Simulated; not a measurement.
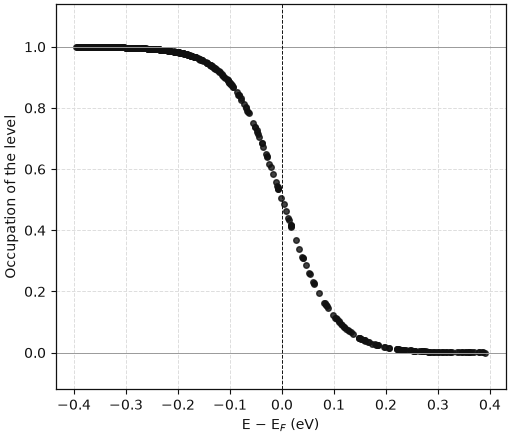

Occupations of the one-electron levels of the k mesh against their energy, from a run on MgRh, space group P4/mmm (No. 123), 2 atoms in the cell, with the program.

**Name the smearing function and its width.**

Fermi-Dirac smearing with a width of 0.05 eV. The occupations stay between 0 and 1 and have long exponential tails; the slope at the Fermi level is 1/(4 × width).

The run behind this (2 atoms in its input) took 75 s on one thread of Intel Xeon 6975P-C (Granite Rapids), with a peak memory of 1.9 GiB. The host was shared, so the time is rough. The program was a development build.
